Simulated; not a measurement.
## Band-structure calculation, with input and output: TiSe2

System: TiSe2 (P-1, 3 atoms in the cell).
Method: DFT, PBE, all-electron LAPW, scalar-relativistic, no spin polarisation.

The structure derives from an entry of the Crystallography Open Database. It belongs to a series of runs on one base structure; here: equal xy, yz and zx shear strains of +2 %. Figures and captions count atoms from 1; the log counts them from 0 in places.

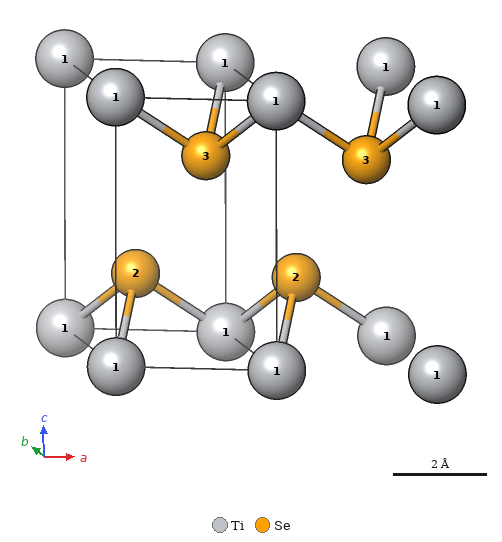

Fig. 1: The structure (ball-and-stick view of the cell of the calculation, repeated 2 × 1 × 1, seen slightly off an axis; atoms are numbered from 1 in the order of the input). Near neighbours in the crystal (not all of them lie inside the picture): Ti has 6 Se at 2.53 to 2.58 Å; Se has 3 Ti at 2.53 to 2.58 Å.

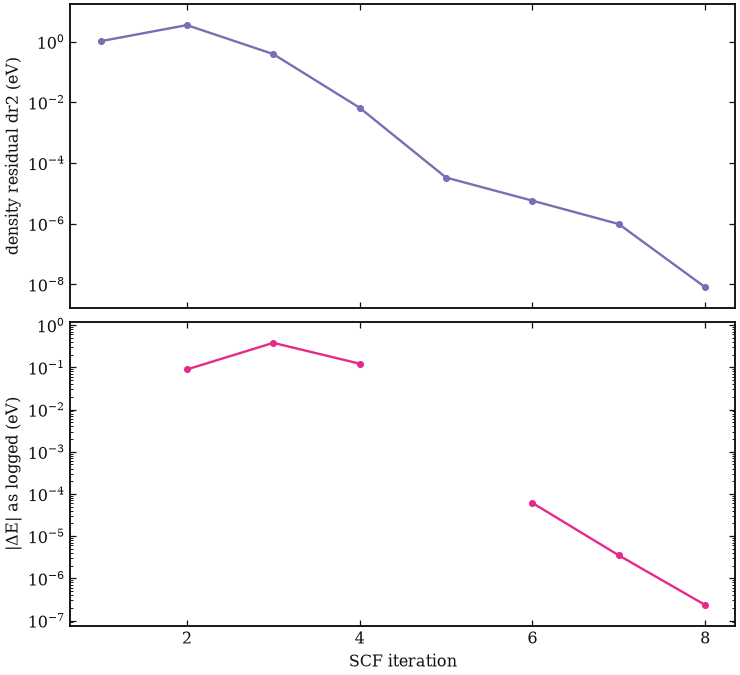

Fig. 2: Convergence of the self-consistent field: density residual dr2 and size of the energy change against the SCF iteration. The residual comes down, with one marked jump up, by a factor of about 3, at step 2.

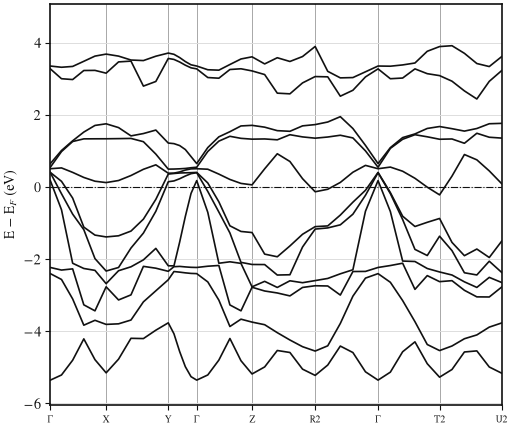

Fig. 3: Band structure along Γ–X–Y–Γ–Z–R2–Γ–T2–U2, with energies from the Fermi level. Bands cross the Fermi level: a metal at this level of theory.

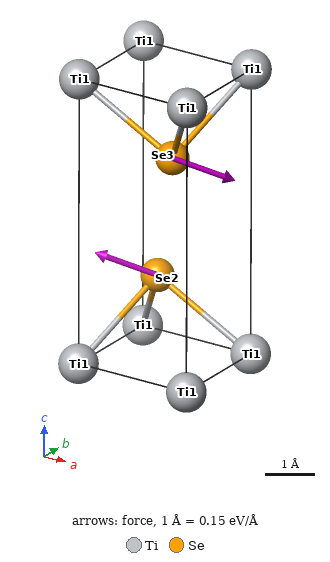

Fig. 4: Forces on the atoms as pink arrows (ball-and-stick view of the cell of the calculation, seen slightly off an axis; atoms are numbered from 1 in the order of the input). The largest act on Se2, Se3 (0.21 eV/Å). The geometry is not a stationary point of this energy.

The input and output of the run follow.

Input
```yaml
crystal:
  lattice:
    - [3.5360018066, 0.0353600181, 0.0353600181]
    - [-1.7373782294, 3.0445873834, 0.0129426649]
    - [0.06004, 0.06004, 6.004]
  atoms:
    - { symbol: Ti, position: [0.0, 0.0, 0.0] }
    - { symbol: Se, position: [0.3333333333, 0.6666666667, 0.2552] }
    - { symbol: Se, position: [0.6666666667, 0.3333333333, 0.7448] }
kpoints:
  mp_grid: { grid: [12, 12, 6] }
  band_path:
    path:
      - [0.0, 0.0, 0.0]
      - [0.0, -0.5, 0.0]
      - [0.0, 0.0, 0.5]
      - [0.0, 0.0, 0.0]
      - [-0.5, 0.0, 0.0]
      - [-0.5, 0.5, -0.5]
      - [0.0, 0.0, 0.0]
      - [-0.5, 0.0, -0.5]
      - [-0.5, 0.5, 0.0]
    npoints: 5
scf:
  occupations: { method: fermi_dirac, width: 0.03 }
hamiltonian:
  xc: pbe
  pseudopotentials: { kind: all_electron, lapw: { basis_error: 0.001 } }
output:
  forces: true
  stress: true
  eigenvalues: true
```

Launch command:
```bash
dft run input.yaml --threads 1 --pin off --max-ram 6144MiB --backend cpu --events-out ev --progress --plain --runs-dir out
```

The program's output
```
LAPW: plane waves up to 8.488 Å⁻¹, error target 1.0e-3 eV per atom; small_component_spin mean_spin; Ti in spheres of 1.271 Å, 12 of its electrons in bands, Dirac shells []; Se in spheres of 1.262 Å, 24 of its electrons in bands, Dirac shells [] (how accurate: hamiltonian.pseudopotentials.lapw.basis_error, Limitations)
Engine: dft, aarch64-unknown-linux-gnu
Pseudopotentials: kind: all_electron
Pseudopotential: Ti, LAPW, valence charge 12, lapw/all_electron/scalar/gaussian/Ti, Koelling and Harmon's equation, gaussian nucleus
Pseudopotential: Se, LAPW, valence charge 24, lapw/all_electron/scalar/gaussian/Se, Koelling and Harmon's equation, gaussian nucleus
Functional definition: PBE
  parameter kappa = 0.804
  parameter beta = 0.06672455060314922
  exchange = pbe_x(kappa = kappa, mu = beta*pi^2/3)
  correlation = pbe_c(beta = beta)
Crystal: 3 atoms, lattice volume = 64.993 Å³
Basis set: ecut = 274.5202947909559 eV, 681 PW (Γ), exchange–correlation at level 2
Bands: 36, of which v1, the nominal top of the filled ones, is band 30 counted from 1 (29 counted from 0)
Symmetry: 2 space group operations
Space group: P-1 (ITA 2), of the structure as read, at distance tolerance 4.0e-5 Å
k-points: 436 of 864
Non-local potential: Ti, projectors of the file, none
Non-local potential: Se, projectors of the file, none
Initial density: superposition of atomic densities (chi_scale 0.1, normalization cell, long waves kept (reshape's long-wave potential 0.10 eV rms))
Initial wavefunctions: plane waves of lowest kinetic energy (no species holds an atomic orbital)
Functional: x = pbe(κ = 0.804, μ = 0.2195149727645171), c = pbe(β = 0.06672455060314922)
iter 1 solved again at ethr=1.71e-3 eV; its pass at ethr=1.00e-1 eV (dr2=1.03e0 eV) is discarded
SCF iter   1: F=—  HF=-155488.410039 eV  |F-HF|=—  |Δ(HF+E_count)|=         —  Δρ=3.41e-2  dr2=1.03e0  ethr=1.71e-3  ⟨swp⟩=2.0  Hψ=102269  notcnv=0
preconditioner: auto → Kerker (q_TF=auto, 2.692 Å⁻¹)  [metal: Δε(μ)=0.017 eV  Ē_g=8.340 eV  σ=0.030 eV  W_gap=0.14  n_scr=22 (ndim 8)  ℏωp=18.4 eV  f_vac=0.043  D(μ)=0.33/eV (n_scr^D=0)]
SCF iter   2: F=—  HF=-155488.499003 eV  |F-HF|=—  |Δ(HF+E_count)|=   8.90e-2  Δρ=3.55e-2  dr2=3.50e0  ethr=1.71e-3  ⟨swp⟩=3.0  Hψ=52546  notcnv=0  recentre
preconditioner: auto → LDOS  [metal: Δε(μ)=0.003 eV  Ē_g=7.530 eV  σ=0.030 eV  W_gap=0.02  n_scr=22 (ndim 8)  ℏωp=18.4 eV  f_vac=0.048  D(μ)=1.64/eV (n_scr^D=10)  β→1.0]
SCF iter   3: F=—  HF=-155488.119176 eV  |F-HF|=—  |Δ(HF+E_count)|=   3.80e-1  Δρ=2.18e-2  dr2=3.88e-1  ethr=1.71e-3  ⟨swp⟩=3.0  Hψ=49272  notcnv=0
iter 4 solved again at ethr=1.10e-5 eV; its pass at ethr=6.46e-4 eV (dr2=6.61e-3 eV) is discarded
SCF iter   4: F=—  HF=-155487.997638 eV  |F-HF|=—  |Δ(HF+E_count)|=   1.22e-1  Δρ=2.63e-3  dr2=6.60e-3  ethr=1.10e-5  ⟨swp⟩=2.0  Hψ=82918  notcnv=0
SCF iter   5: F=—  HF=-155487.998419 eV  |F-HF|=—  |Δ(HF+E_count)|=         —  Δρ=3.30e-4  dr2=3.30e-5  ethr=1.10e-5  ⟨swp⟩=2.1  Hψ=48101  notcnv=0
the basis was enlarged: its passes take 186.6 KiB over the memory plan, 1 of 1 planned eigensolver slots
SCF iter   6: F=—  HF=-155487.998481 eV  |F-HF|=—  |Δ(HF+E_count)|=   6.12e-5  Δρ=7.15e-5  dr2=5.71e-6  ethr=5.50e-8  ⟨swp⟩=3.0  Hψ=51166  notcnv=0
SCF iter   7: F=—  HF=-155487.998477 eV  |F-HF|=—  |Δ(HF+E_count)|=   3.51e-6  Δρ=2.60e-5  dr2=9.67e-7  ethr=9.52e-9  ⟨swp⟩=2.0  Hψ=47600  notcnv=0
SCF iter   8: F=-155487.998477 eV  HF=-155487.998477 eV  |F-HF|=1.20e-8  |Δ(HF+E_count)|=   2.34e-7  Δρ=3.17e-6  dr2=8.01e-9  ethr=1.61e-9  ⟨swp⟩=2.0  Hψ=47609  notcnv=0
SCF 1 converged in 8 iterations: F = -155487.998477 eV  dr2 = 8.01e-9
NSCF: frozen V_eff on 41 k-points
SCF converged after 8 iterations
Free energy (F): -155487.998477 eV
Harris-Foulkes:  -155487.998477 eV  (|F-HF|=1.20e-8)
Internal energy: -155487.996240 eV  (E = F + TS)
E sigma→0 (E₀):  -155487.997358 eV
Entropy (-TS):   -0.002237 eV (-0.746 meV/atom)
Fermi energy:    10.218653 eV
--- Per-component energies (eV) ---
  E_band       = -3329.864114
  E_kinetic    = 158847.856468
  E_xc         = -5939.974978
  E_electrostatic = -308395.877730  (all electrons and nuclei)
  E_smearing   = -0.002237  (= −TS)
  E_closure    = 0.000000  (closes the sum)
  E_atoms      = -155470.965065  (free atoms, spherical and without spin; not in F)
  Σ components = -155487.998477   (vs F -155487.998477, Δ=0.00e0)
  Basis errors (estimates in eV, not in F): energy 4.1e-4 per atom: plane waves 3.6e-4 (2.0e-4 summed), levels above the bands 1.4e-87, relativity 5.0e-8, radial functions 4.5e-5, core shells 1.0e-6; eigenvalues (radial functions only) 1.7e-6; not estimated: angular momenta, meshes, grids; target (lapw.basis_error) 1.0e-3; muffin-tin radii Ti 1.271 Å, Se 1.262 Å
--- Forces (eV/Å), atoms counted from 1 ---
  atom   1  Ti     0.00000000     0.00000000     0.00000000
  atom   2  Se    -0.11464973    -0.15585884     0.07535253
  atom   3  Se     0.11464973     0.15585884    -0.07535253
  max |Σ_I F_I| component: 0.00e0 eV/Å
--- Stress (GPa, compression-positive) ---
        1.584534      -0.533182      -1.008429
       -0.533182       0.787036      -1.363818
       -1.008429      -1.363818       2.320880
  P = ⅓ Tr σ = 1.5641 GPa (15.641 kbar)
--- Band table (eV; the first three rows and the last of 436) ---
  k-point 0: bands = ["-197.3924", "-197.3924", "-136.8664", "-136.8664", "-136.8606", "-136.8606", "-136.8521", "-136.8521", "-47.3793", "-37.0853", "-37.0852", "-37.0826", "-37.0824", "-37.0754", "-37.0748", "-37.0745", "-37.0740", "-37.0691", "-37.0685", "-23.6152", "-23.6015", "-23.5913", "-3.7445", "-2.3120", "4.8652", "7.8166", "7.9872", "10.3944", "10.6137", "10.6213", "10.7238", "10.7653", "10.8661", "13.4909", "13.5695", "15.8715"]
  k-point 1: bands = ["-197.3924", "-197.3924", "-136.8664", "-136.8664", "-136.8606", "-136.8606", "-136.8521", "-136.8521", "-47.3793", "-37.0854", "-37.0851", "-37.0827", "-37.0823", "-37.0753", "-37.0748", "-37.0745", "-37.0740", "-37.0690", "-37.0686", "-23.6152", "-23.6015", "-23.5913", "-3.6784", "-2.4248", "5.1268", "7.8321", "7.9983", "9.6279", "10.5461", "10.6118", "10.7015", "10.7364", "11.2008", "13.5653", "13.6590", "15.9632"]
  k-point 2: bands = ["-197.3924", "-197.3924", "-136.8664", "-136.8664", "-136.8606", "-136.8606", "-136.8521", "-136.8521", "-47.3793", "-37.0856", "-37.0849", "-37.0827", "-37.0823", "-37.0753", "-37.0749", "-37.0743", "-37.0741", "-37.0689", "-37.0687", "-23.6153", "-23.6015", "-23.5913", "-3.5003", "-2.6918", "5.8195", "7.8642", "8.0212", "8.4524", "10.4224", "10.6035", "10.6182", "10.7187", "11.3884", "13.7089", "13.8387", "16.1944"]
  k-point 435: bands = ["-197.3924", "-197.3924", "-136.8664", "-136.8664", "-136.8606", "-136.8606", "-136.8521", "-136.8521", "-47.3719", "-37.0850", "-37.0843", "-37.0815", "-37.0812", "-37.0755", "-37.0753", "-37.0744", "-37.0739", "-37.0679", "-37.0678", "-23.6875", "-23.6240", "-23.5889", "-2.2360", "-1.9319", "4.9964", "5.6708", "7.4810", "7.6237", "9.0512", "9.1190", "10.0850", "11.5703", "11.9467", "13.2778", "14.1116", "15.2987"]
```

Key numbers

| quantity | value |
| --- | --- |
| outcome | converged |
| space group (tolerance 0.01 Å) | P-1 (2) |
| electrons in bands | 60 |
| free energy | −155487.9985 eV |
| Fermi energy | 10.219 eV |
| pressure | 1.56 GPa |
| electronic character | metal |
| largest force (length of the vector) | 0.208 eV/Å |
| hardware | 1 thread of Arm Neoverse V1, 24 GiB of memory available, shared host |
| wall time | 4.1 min |
| peak memory | 2.1 GiB |
